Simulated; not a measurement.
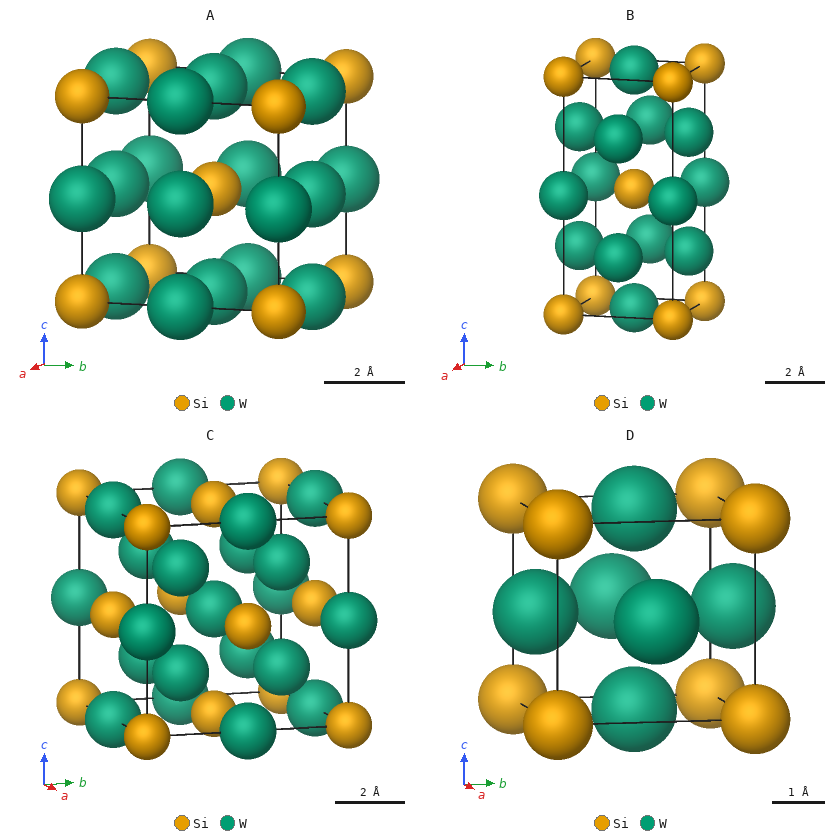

Four structures of SiW₃, each relaxed to rest (conventional cells in solid outline, small ones repeated, each panel with its own scale). Method: DFT PBE, scalar-relativistic, plane waves, PAW, without spin polarisation.

**Give the type and space group of each panel.**

A: 8 atoms a cell on a body-centred cubic lattice, Im-3m; B: 8 atoms a cell on a body-centred tetragonal lattice, I4/mmm; C: D0₃ (BiF₃ or Fe₃Al type), Fm-3m; D: Cu₃Au (L1₂) type, Pm-3m.

**Which of these is lowest in energy, and how far above it do the others lie?**

C, then B (+35 meV/atom), D (+74 meV/atom) and A (+1164 meV/atom), energies at zero smearing.

**Collect the results in a table.**

| panel | structure | E − E(lowest) (meV/atom) | volume (Å³/atom) | gap (eV) |
| --- | --- | --- | --- | --- |
| C | Fm-3m | 0 | 15.2 | metal |
| B | I4/mmm | 35 | 15.4 | metal |
| D | Pm-3m | 74 | 15.3 | metal |
| A | Im-3m | 1164 | 17.7 | metal |

Some of these may be structure types tried for this composition rather than known phases, and the most stable form need not be among them. Gaps are taken on the k-mesh, the band path or extra points of each run.

Run times: 4 timed runs behind this (PBE cell relaxation; inputs of 4 atoms) took 16 s to 3.7 min of wall time each, on 1 to 2 threads of various AMD EPYC, Arm Neoverse and Intel Xeon processors. The hosts were shared with other jobs. The program was a development build.
